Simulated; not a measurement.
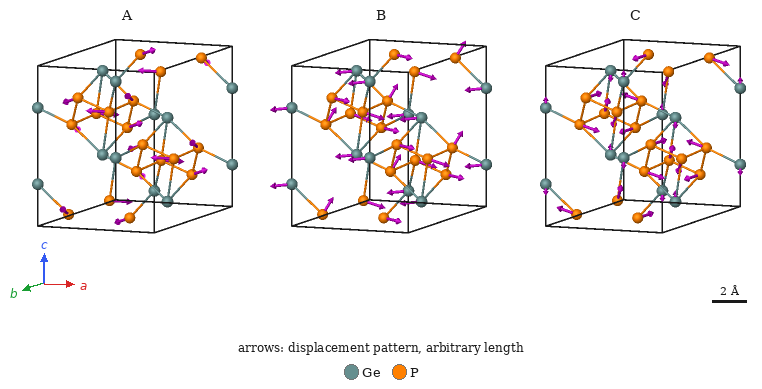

Modes of a crystal of GeP3, space group R-3m (No. 166), at the zone centre (one member of each degenerate set). Displacements are drawn as purple arrows; their common scale and sign are arbitrary. A ball-and-stick model of the conventional cell (3 times the calculation's cell), seen from a free direction. Lengths and directions refer to the drawn axes.

All numbers below come from DFT PBE, scalar-relativistic, plane waves, PAW.

The frequencies depend somewhat on the k-mesh and the smearing.

Which are infrared-active and which Raman-active?

A is A₂g, silent by symmetry (neither infrared- nor Raman-active) (146 cm⁻¹). B is E_u, infrared-active by symmetry (165 cm⁻¹). C is A₁g, Raman-active by symmetry (305 cm⁻¹). The crystal has a centre of inversion, so no mode is both. In a metal the free carriers screen the infrared response.

The PBE phonon run behind this took 5.4 min of wall time on one thread of Intel Xeon Platinum 8488C (Sapphire Rapids), with a peak memory of 2 GiB. The host was shared, so the time is rough. The program was a development build.
